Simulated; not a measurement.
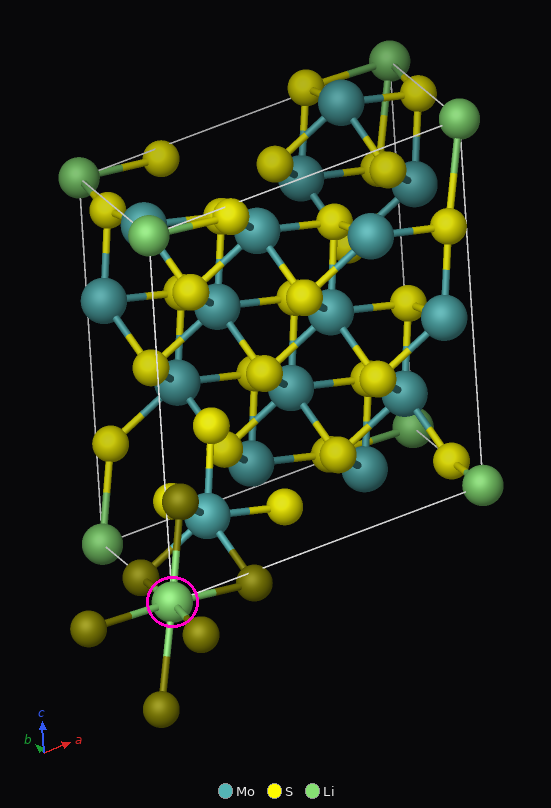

Structure drawing (ball-and-stick), viewed slightly off an axis. The lines enclose the simulation cell; boundary atoms appear with their images. The neighbours of the ringed atom that lie outside the box are added in fainter colours.

The composition is LiMo$_{13}$S$_{26}$.

Q: What surrounds each Mo atom?

A: Each Mo has six S in a trigonal prismatic arrangement. Some metal-metal contacts may not be counted.

Q: Look at the ringed atom: what is it and what does it bond to?

A: It is the only lithium atom in the cell, bonded to six S.

Q: Is the bonded network molecular, chain-like, layered or three-dimensional?

A: With all bonds counted the structure is a three-dimensional framework. Leaving out the bonds to Li, what remains is MoS2 layers parallel to (111).

It derives from a structure listed in the Materials Project, repeated into a supercell with a point defect put in. The atoms were relaxed in a fixed cell with DFT PBE, scalar-relativistic, plane waves, PAW.

The PBE relaxation behind this (40 atoms in its input) needed 2.9 min of wall time on 4 threads of Intel Xeon 6975P-C (Granite Rapids), with a peak memory of 3.8 GiB. The host was shared, and the program was a development build.
